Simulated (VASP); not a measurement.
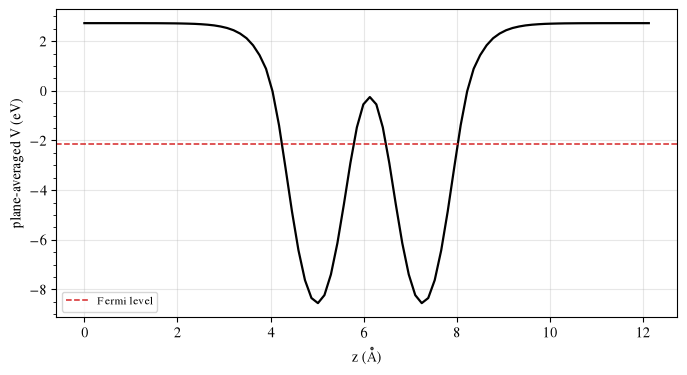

*CdTe (slab). Plane average of the electrostatic potential energy of an electron across the slab.*

Not relaxed (largest force 0.8 eV/Å).

Level of theory: VASP, Kohn-Sham DFT of a periodic cell, LDA, VASP PAW LDA potentials, recommended.

How far above the Fermi level of the calculation is the vacuum level?

Answer. 4.9 eV. The slab has a gap, so where the Fermi level lies in it, or at its edge, is a convention, and this isn't a work function in the metallic sense.

What are the slab's thickness and the vacuum gap?

Answer. The outermost nuclei are 2.3 Å apart, in 2 atomic planes; the rest of the cell's height, 10.0 Å, is vacuum.

Timing: the VASP run behind this needed 23 s (wall time) on 2 MPI ranks of Intel Xeon Platinum 8259CL (Skylake/Cascade Lake). Command: `mpirun -np 2 vasp_std > vasp.out`. The host was shared with other jobs.
